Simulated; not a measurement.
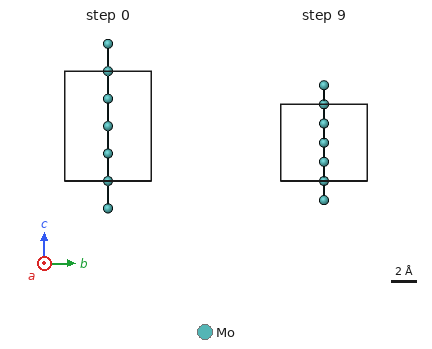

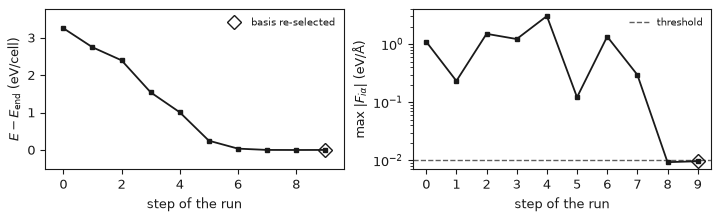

First and last geometry of a relaxation of a wire of composition Mo, with the history of the run. The picture is a ball-and-stick view of the 2 repeat of the cell, with the vacuum cut short, seen along the a axis.

Case: zigzag chain of atoms.

The calculation used an electronic-structure code, DFT PBE, scalar-relativistic, plane waves, PAW.

Input file:
```yaml
crystal:
  lattice:
    - [10.1, 0.0, 0.0]
    - [0.0, 9.3, 0.0]
    - [0.0, 0.0, 4.4339764611]
  atoms:
    - { symbol: Mo, position: [0.4451240537, 0.5, 0.0], spin: 1.5 }
    - { symbol: Mo, position: [0.5548759463, 0.5, 0.5], spin: 1.5 }
basis:
  ecutwfc: 420
kpoints:
  mp_grid: { grid: [1, 1, 15] }
hamiltonian:
  xc: pbe
scf:
  occupations: { method: gaussian, width: 0.05 }
output:
  forces: true
  stress: true
  eigenvalues: true
  populations: true
  write_density: true
  write_potential: true
  elf: true
  volumetric_format: npy
magnetization:
  spin_polarized: true
relax:
  adjacent_minimum: "off"
  f_tol: 0.01
  max_steps: 45
  cell: { fix: [a, b, alpha, beta, gamma], stress_tol: 0.03 }
```

Launched with:
```bash
dft run input.yaml --threads 2 --pin off --max-ram 5120MiB --backend cpu --events-out ev --progress --plain --runs-dir out
```

Question: What do the curves and the structures tell?

Answer: It converged. Over 8 accepted moves (9 points after the start) the energy falls by 3.254 eV per cell of the calculation. The largest force component goes from 1.1 to 0.0097 eV/Å. At 1 point the geometry stayed and the basis and grid were re-selected for the new cell (energy shift of 1.3 meV per cell of the calculation at most each time). The largest moves relative to the layer's centre, 0.24 Å, are those of Mo1 and Mo2. Along the periodic axis the drawn cell goes c 8.868 → 6.189 Å (−30.2 %). Among the contacts that change: Mo1–Mo2 2.479 → 2.216 Å. Among the angles between lasting bonds that change: Mo2–Mo1–Mo2 126.9° → 88.6°. The program noted that the starting moments weren't kept. The run may lie on a higher electronic state than the lowest, so the end point isn't shown to be the ground-state structure. The run took 5.1 min on 2 threads of Intel(R) Xeon(R) Processor @ 2.50GHz (Skylake/Cascade Lake) (shared host), peak memory 0.66 GiB.

Limits of the set-up: the k-point mesh may be coarse for a cell with partly filled bands.
